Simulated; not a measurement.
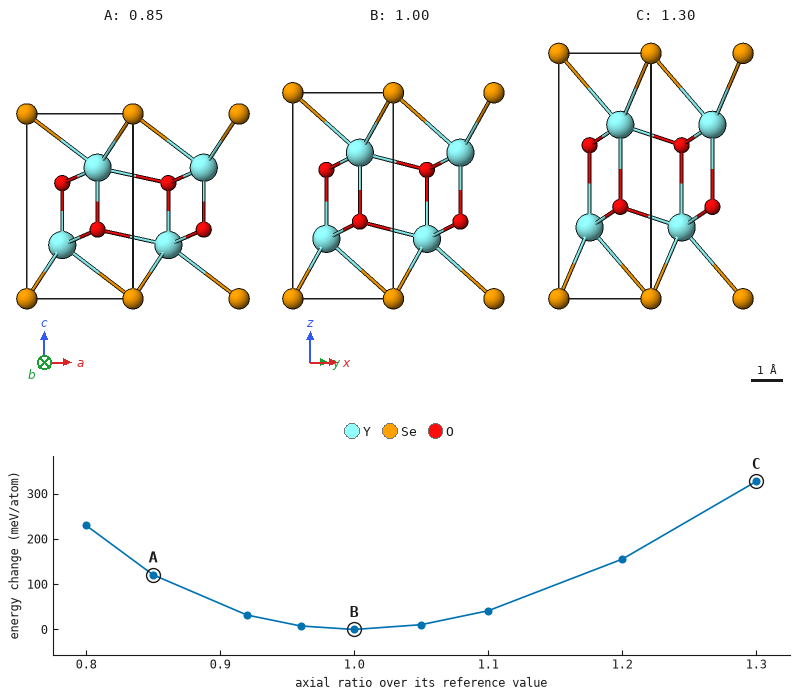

Energy scan for a crystal of Y2SeO2 (P-3m1), in which the ratio of the cell's length along z to its lengths across, counted as 1 for the reference, is changed at fixed volume (a c/a path), with the atoms kept at their fractional coordinates. x, y and z are the Cartesian axes of the input. The lettered frames are marked on the plot. Style: ball-and-stick. Shown: the cell of the calculation, repeated 2 × 1 × 1 with one cell outlined, along the b axis.

The calculation used DFT PBEsol, scalar-relativistic, plane waves, PAW. Set-up: plane-wave cutoff 420 eV; k-point mesh 9 × 9 × 6; occupations gaussian; smearing width 0.05 eV; no spin polarisation. Energies (free energies at the smearing named) are counted from the cell as listed in its source, which wasn't relaxed.

Question: What does the scan show?

Answer: The lowest computed point lies at the relative ratio 1.00 (0 meV/atom). The unrelaxed reference is under a pressure of −2.9 GPa. The distortion keeps the space group P-3m1. At the relative ratio 1.30 the cell of the drawing goes a 3.831 → 3.510 Å, b 3.831 → 3.510 Å, c 6.799 → 8.099 Å. The band gap on the mesh, 2.06 eV in the reference, closes at 1.30.

Time and hardware: 9 of the runs behind this (PBEsol single point; inputs of 5 atoms) took 9.6 to 11 s of wall time each (median 10 s), on one thread (processor not recorded). The program was a development build.
